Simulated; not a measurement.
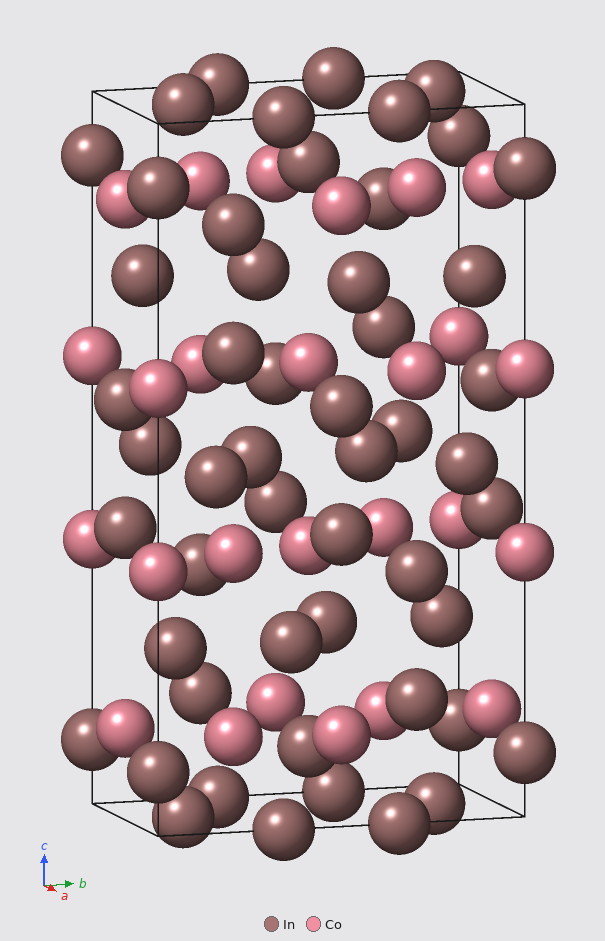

A spheres-only rendering, viewed slightly off an axis. The conventional unit cell is drawn as a box. Cell: a = 5.236 Å, b = 9.554 Å, c = 17.881 Å, α = 90.00°, β = 90.00°, γ = 90.00°.

Caption:

Its composition is In$_{2}$Co. Space group Fddd (No. 70), lattice face-centred orthorhombic. Cell content 32 In, 16 Co; Z = 16. Co bonds to eight In and two Co (about 2.7 to 2.8 Å to In, 2.7 Å to Co). In takes two kinds of site: 16g with four Co and two In (about 2.7 to 2.8 Å to Co, 3.0 Å to In); 16f with four Co and one In (about 2.7 to 2.8 Å to Co, 3.0 Å to In).

The structure comes from a structure as deposited in the Crystallography Open Database. Atoms and cell were optimised with the program, DFT PBE, scalar-relativistic, plane waves, PAW.

Timing: the PBE cell relaxation behind this (12 atoms in its input) took 17 min of wall time on 4 threads of Arm Neoverse V2, with a peak memory of 3.1 GiB. The host was shared with other jobs. The program was a development build.
